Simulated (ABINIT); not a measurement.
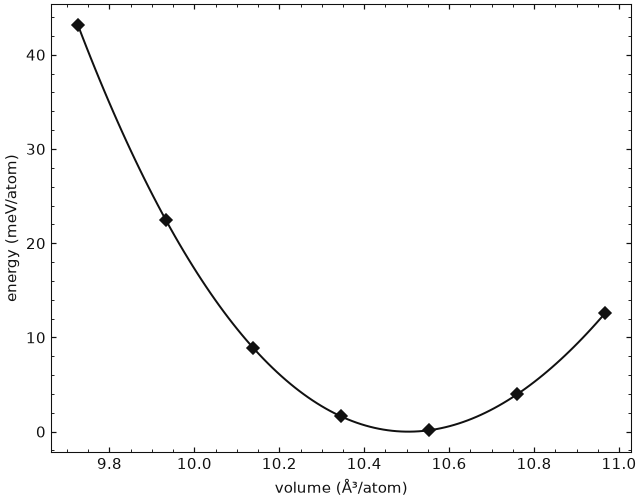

Plotted: energy against volume.

Calculation (ABINIT 10.8.3): plane-wave DFT, no spin polarisation; energies at scaled volumes of the given cell, shape and fractions fixed, counted from the fit's minimum, third-order Birch-Murnaghan fit. Level: PBE.

Q: For which of these solids was it computed?
A. SiC, F-43m (No. 216)
B. ZnSe, F-43m (No. 216)
C. BAs, F-43m (No. 216)

A: A, SiC: energy from 0.15 meV/atom to 43.21 meV/atom, V0 10.5 Å³/atom, B0 212 GPa. The others give: BAs, energy from −0.01 meV/atom to 40.12 meV/atom, V0 13.91 Å³/atom, B0 128 GPa; ZnSe, energy from 0.11 meV/atom to 42.39 meV/atom, V0 23.55 Å³/atom, B0 58.1 GPa.

For BAs, limits of the calculation: pressures at fixed basis lie under the slope of the energies; the cutoff is too low for a sound stress, which is left out.

For SiC, limits of the calculation: pressures at fixed basis lie under the slope of the energies.

For ZnSe, limits of the calculation: pressures at fixed basis lie under the slope of the energies; the cutoff is too low for a sound stress, which is left out.

Timing: 3 timed runs behind this (PBE equation of state; inputs of 2 atoms) needed 36 s to 2.8 min of wall time each, on one thread of Arm Neoverse V1 or Arm Neoverse V2. Launch command: `abinit run.abi > log 2>&1`. The hosts were shared, so the times are rough.
